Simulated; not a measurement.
System: AlCu₃, space group P6_3/mmc (No. 194).

The given structure:
```xyz
8
Lattice="5.1446 0.0000 0.0000 -2.5723 4.4554 0.0000 0.0000 0.0000 4.1761" Properties=species:S:1:pos:R:3 pbc="T T T"
Al    2.5723    1.4851    1.0440
Al    0.0000    2.9702    3.1321
Cu    1.2755    0.7364    3.1321
Cu    3.8691    0.7364    3.1321
Cu    2.5723    2.9826    3.1321
Cu    1.2968    3.7190    1.0440
Cu   -1.2968    3.7190    1.0440
Cu    0.0000    1.4728    1.0440
```

Method: elastic stress-strain coefficients at zero temperature from small strains of the given cell, Voigt order xx yy zz yz xz xy, Cartesian axes of the cell vectors; plane waves with PAW datasets, Γ-centred k mesh. Level: PBEsol, no spin polarisation.

wave cutoff 420 eV; k mesh 12×12×8; occupations Fermi–Dirac; smearing width 0.15 eV; ions clamped; strain amplitude 0.005.

What does the calculation give for the Young's modulus as a function of direction in the xy, xz and yz planes?

Over all directions E runs from 156 to 235 GPa, a ratio of 1.51. E is 187 GPa along x, 187 GPa along y and 235 GPa along z, and 157 GPa along the body diagonal x + y + z. The Hill averages are K = 152 GPa and G = 67 GPa with the ions clamped, Poisson's ratio 0.31; K/G = 2.28, above Pugh's empirical 1.75, a sign of ductile behaviour in a metal.

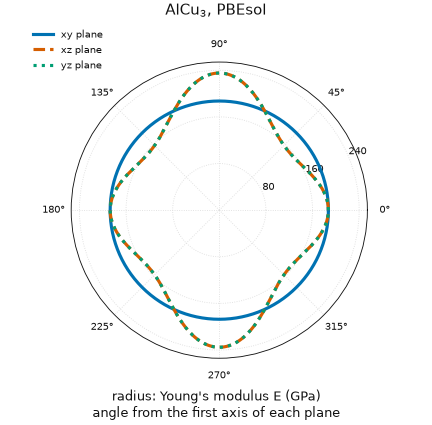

Keep in mind: metal sensitive to the k mesh.

Timing: the PBEsol elastic-constant run behind this (8 atoms in its input) took 5.5 min of wall time on 2 threads of Intel Xeon Platinum 8488C (Sapphire Rapids), with a peak memory of 1.9 GiB. The command was `dft run input.yaml --threads 2 --pin off --max-ram 7168MiB --backend cpu --events-out ev --progress --plain --runs-dir out`. The host was shared, and the program was a development build.
